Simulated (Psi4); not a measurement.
**wB97X-V/def2-SVPD run of CHF3 (trifluoromethane)**

What is the vertical electron affinity of CHF3 (trifluoromethane) at wB97X-V/def2-SVPD? 

The calculation is run with Psi4 1.11.

**Measured values to compare with.**

From NIST CCCBDB, for the gas: dipole moment 1.65 D.

The runs below are set against these values where they give the same quantity.

**1. The system as given**

The species is CHF3 (5 atoms), meant as a singlet with charge 0. As SMILES, `FC(F)F`. Geometry: relaxed at PBE0-D4/def2-TZVP.

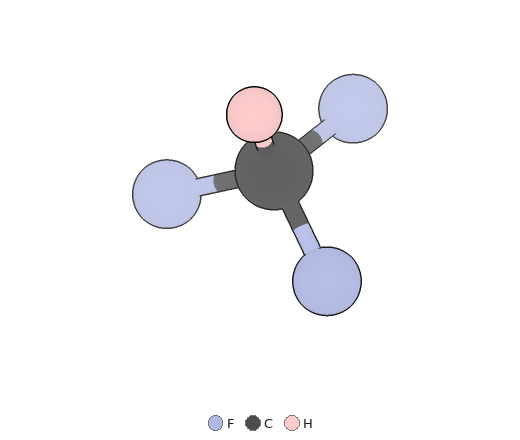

The structure, seen from a chosen angle (fluorine light blue, carbon dark grey, hydrogen pink).

**2. The energy at wB97X-V/def2-SVPD**

Contents of job.json:

```json
{
  "schema_name": "qcschema_input",
  "schema_version": 1,
  "molecule": {
    "schema_name": "qcschema_molecule",
    "schema_version": 2,
    "symbols": ["F", "C", "F", "F", "H"],
    "geometry": [-1.26356537, -0.6230427, 2.03937354, 0.03684966, 0.10650496, 0.01288793, 1.97920466, -1.46221338, -0.29757517, -1.45994571, -0.06631049, -2.00201365, 0.70745677, 2.04508051, 0.24730846],
    "molecular_charge": 0,
    "molecular_multiplicity": 1,
    "fix_symmetry": "c1"
  },
  "driver": "energy",
  "model": {
    "method": "wb97x-v",
    "basis": "def2-SVPD"
  },
  "keywords": {
    "puream": true,
    "e_convergence": 1e-09,
    "d_convergence": 1e-08,
    "scf_type": "pk",
    "dft_radial_points": 99,
    "dft_spherical_points": 590
  }
}
```

On the command line:

```sh
psi4 --qcschema job.json -n 1 --memory 2200MB
```

stdout, shortened:

```text
[...]
  Running in c1 symmetry.
[...]
  Nuclear repulsion =  133.952934405460724
[...]
  Multiplicity = 1
[...]
  Nalpha       = 17
  Nbeta        = 17
[...]
    Number of basis functions: 97
[...]
   @RKS iter   1:  -337.81722795336924   -2.14345e-01   4.96961e-03 DIIS/ADIIS
[...]
   @RKS iter  11:  -337.89597348988724   -5.11591e-13   6.72565e-10 DIIS
[...]
    Orbital Energies [Eh]
    ---------------------
    Doubly Occupied:
       1A    -24.821585     2A    -24.821578     3A    -24.821573
       4A    -10.548238     5A     -1.451942     6A     -1.356451
       7A     -1.356447     8A     -0.849872     9A     -0.743801
      10A     -0.726836    11A     -0.726835    12A     -0.601650
      13A     -0.601648    14A     -0.563125    15A     -0.563124
      16A     -0.539972    17A     -0.517267
[...]
  @RKS Final Energy:  -337.89597348988724
   => Energetics <=
    Nuclear Repulsion Energy =            133.9529344054607236
    One-Electron Energy =                -734.5559676449042854
    Two-Electron Energy =                 289.2018502477353081
    DFT Exchange-Correlation Energy =     -26.6352554132660480
    Empirical Dispersion Energy =           0.0000000000000000
    VV10 Nonlocal Energy =                  0.1404649150870629
    Total Energy =                       -337.8959734898872398
[...]
 Multipole Moments:
 ------------------------------------------------------------------------------------
     Multipole            Electronic (a.u.)      Nuclear  (a.u.)        Total (a.u.)
 ------------------------------------------------------------------------------------
 L = 1.  Multiply by 2.5417464519 to convert [e a0] to [Debye]
 Dipole X            :         -0.3275937            0.5367396            0.2091460
 Dipole Y            :         -0.9470331            1.5515684            0.6045354
 Dipole Z            :         -0.1145003            0.1876370            0.0731367
 Magnitude           :                                                    0.6438587
[...]
```

The result, in JSON:

```text
{
 "driver": "energy",
 "model": {
  "method": "wb97x-v",
  "basis": "def2-SVPD"
 },
 "success": true,
 "return_result": -337.89597348988724,
 "properties": {
  "calcinfo_nbasis": 97,
  "calcinfo_nmo": 97,
  "calcinfo_nalpha": 17,
  "calcinfo_nbeta": 17,
  "calcinfo_natom": 5,
  "nuclear_repulsion_energy": 133.95293440546072,
  "return_energy": -337.89597348988724,
  "scf_one_electron_energy": -734.5559676449043,
  "scf_two_electron_energy": 289.2018502477353,
  "scf_vv10_energy": 0.1404649150870629,
  "scf_xc_energy": -26.635255413266048,
  "scf_dipole_moment": [0.2091459524849857, 0.6045353548553536, 0.0731367276527321],
  "scf_total_energy": -337.89597348988724,
  "scf_iterations": 11
 }
}
```

Wall time 46 s (1 thread of Intel Xeon Platinum 8488C (Sapphire Rapids), shared host); peak memory 1.2 GiB.

**3. The doublet anion**

Contents of input.inp:

```
memory 2200 MB

molecule m {
  -1 2
  F     -1.26356537    -0.62304270     2.03937354
  C      0.03684966     0.10650496     0.01288793
  F      1.97920466    -1.46221338    -0.29757517
  F     -1.45994571    -0.06631049    -2.00201365
  H      0.70745677     2.04508051     0.24730846
  units bohr
  symmetry c1
}

set basis def2-SVPD
set reference uks
set puream true
set e_convergence 1e-09
set d_convergence 1e-08
set scf_type pk
set dft_radial_points 99
set dft_spherical_points 590
set maxiter 100

result = energy('wb97x-v')
```

On the command line:

```sh
psi4 -i input.inp -o input.out -n 1
```

input.out, shortened:

```text
[...]
  Running in c1 symmetry.
[...]
  Nuclear repulsion =  133.952934405460724
[...]
  Multiplicity = 2
[...]
  Nalpha       = 18
  Nbeta        = 17
[...]
    Number of basis functions: 97
[...]
   @UKS iter   1:  -337.73332235727776   -1.30439e-01   4.70141e-03 DIIS/ADIIS
[...]
   @UKS iter  14:  -337.81373164832394   -2.67733e-11   8.44995e-09 DIIS
[...]
   @S^2 Observed:                7.504013339E-01
[...]
    Orbital Energies [Eh]
    ---------------------
    Alpha Occupied:
       1A    -24.638676     2A    -24.638668     3A    -24.638663
       4A    -10.341893     5A     -1.267198     6A     -1.172938
       7A     -1.172934     8A     -0.662033     9A     -0.553815
      10A     -0.543869    11A     -0.543868    12A     -0.420795
      13A     -0.420794    14A     -0.381556    15A     -0.381555
      16A     -0.358966    17A     -0.325719    18A      0.081013
    Alpha Virtual:
      19A      0.256647    20A      0.265685    21A      0.265686
      22A      0.345341    23A      0.345342    24A      0.361403
      25A      0.361406    26A      0.361986    27A      0.431779
[...]
  @UKS Final Energy:  -337.81373164832394
   => Energetics <=
    Nuclear Repulsion Energy =            133.9529344054607236
    One-Electron Energy =                -740.7732860281143985
    Two-Electron Energy =                 295.5352602963523054
    DFT Exchange-Correlation Energy =     -26.6711268194002216
    Empirical Dispersion Energy =           0.0000000000000000
    VV10 Nonlocal Energy =                  0.1424864973776425
    Total Energy =                       -337.8137316483239374
[...]
 Multipole Moments:
 ------------------------------------------------------------------------------------
     Multipole            Electronic (a.u.)      Nuclear  (a.u.)        Total (a.u.)
 ------------------------------------------------------------------------------------
 L = 1.  Multiply by 2.5417464519 to convert [e a0] to [Debye]
 Dipole X            :         -1.0552257            0.5367396           -0.5184861
 Dipole Y            :         -3.0500360            1.5515684           -1.4984676
 Dipole Z            :         -0.3689618            0.1876370           -0.1813248
 Magnitude           :                                                    1.5959673
[...]
```

It took 66 s on 1 thread of Intel Xeon Platinum 8488C (Sapphire Rapids), shared host; peak memory 1.2 GiB.

**4. Results**

Level: wB97X-V/def2-SVPD.

| quantity | value |
| --- | --- |
| singlet CHF3: total energy | -337.89597 Eh |
| singlet CHF3: dipole moment | 1.64 D |
| singlet CHF3: HOMO energy | -14.08 eV |
| singlet CHF3: LUMO energy | 2.32 eV |
| singlet CHF3: HOMO–LUMO gap | 16.40 eV |
| doublet anion: total energy | -337.81373 Eh |
| doublet anion: HOMO energy (highest over α and β) | 2.20 eV |
| doublet anion: LUMO energy (lowest over α and β) | 6.73 eV |
| doublet anion: ⟨S²⟩ | 0.750 |
| vertical electron affinity (to the doublet anion) | -2.238 eV |

In words: The anion lies 2.24 eV (216 kJ/mol) above the neutral: the electron isn't bound at this level, and such a value depends on the basis. At wB97X-V/def2-SVPD: Experiment gives 1.65 D for the dipole moment (NIST CCCBDB), so the computed value is 0.01 D (0.8 %) too low. The HOMO (doublet anion) lies at positive energy, 2.20 eV; only total energies tell whether the electron is bound.
